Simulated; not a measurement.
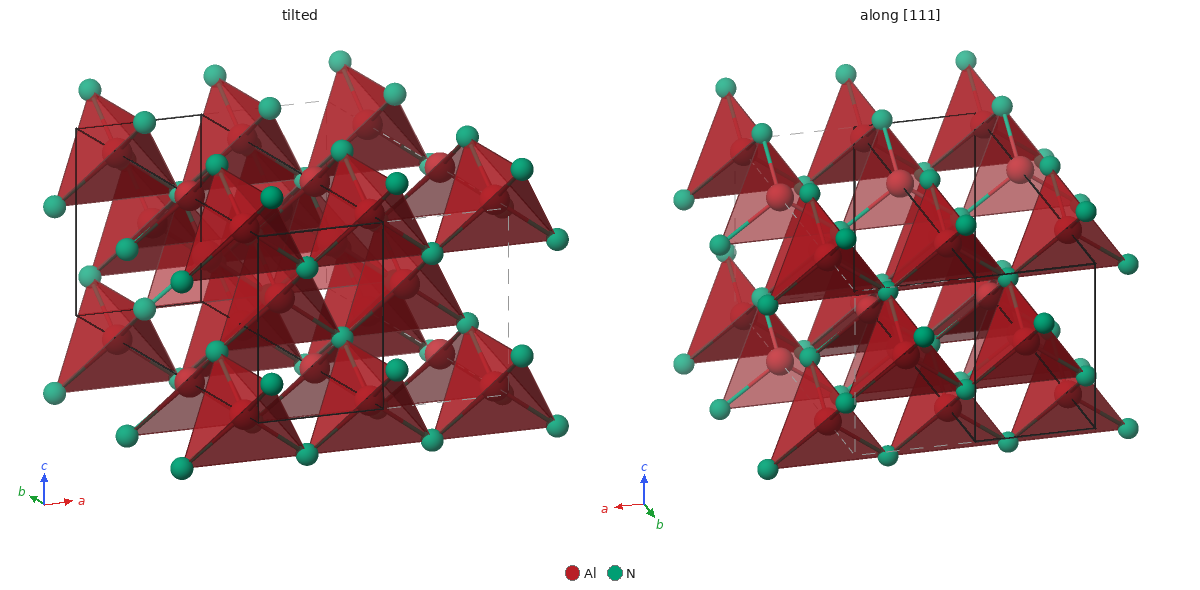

A polyhedral rendering, viewed slightly off an axis and along [111]. Solid lines give the conventional unit cell, repeated here 2×1×1 times. A few atoms beyond the faces are included.

The material is AlN. It is primitive orthorhombic, space group Pmn2_1 (No. 31). In the cell are 6 Al, 6 N, which makes 6 formula units. Al takes three kinds of site: 2a with four N in a tetrahedral arrangement; 2a with four N in a tetrahedral arrangement; 2a with three N in a trigonal pyramidal arrangement. N takes three kinds of site: 2a with four Al in a tetrahedral arrangement; 2a with four Al in a tetrahedral arrangement; 2a with three Al in a trigonal pyramidal arrangement. The contacts within bonding distance build AlN layers parallel to (010).

It goes back to a structure listed in the Materials Project. The crystal was then opened or pressed together across a cut. It was run through an electronic-structure code as a DFT input.

At this level of theory the run's own cell isn't at rest (stretched, at -6 GPa and forces up to 1.7 eV/Å), so its distances can differ from those at equilibrium, the more so the softer the solid.

Cost: the r2SCAN single point behind this (12 atoms in its input) needed 18 s of wall time on 2 threads of Intel Xeon Platinum 8259CL (Skylake/Cascade Lake), with a peak memory of 0.64 GiB. The host was shared, so the time is rough. The program was a development build.
